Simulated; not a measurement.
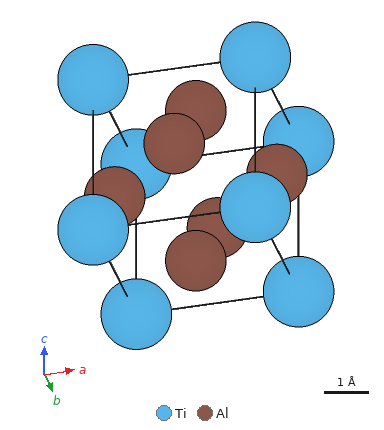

Structure drawing (spheres-only), viewed from a general direction. One conventional unit cell is framed, with atoms on its boundary repeated.

TiAl₃, space group P4/mmm (No. 123), a = 3.89 Å, b = 3.89 Å, c = 4.07 Å, α = 90.00°, β = 90.00°, γ = 90.00°.

Results below were computed with DFT PBEsol, scalar-relativistic, plane waves, PAW; the settings were plane waves up to 420 eV, Brillouin-zone sampling on a 12×12×12 mesh, Gaussian smearing of 0.15 eV, no spin polarisation.

**Is the electronic structure metallic or gapped?**

No gap: in this calculation bands cross the Fermi level.

**Give the pressure and its sign.**

The computed pressure is 0.3 GPa (compressed: it would expand). The stress isn't hydrostatic: its largest component is 3.4 GPa in size.

It goes back to a structure listed in the Materials Project. The cell was then strained or its atoms displaced on purpose. It was the input of a calculation with the program.

Timing: the PBEsol single point behind this (4 atoms in its input) needed 3.9 s on 2 threads of Arm Neoverse V2, with a peak memory of 0.43 GiB. Command: `dft run input.yaml --threads 2 --pin off --max-ram 5120MiB --backend cpu --events-out ev --progress --plain --runs-dir out`. The host was shared, and the program was a development build.
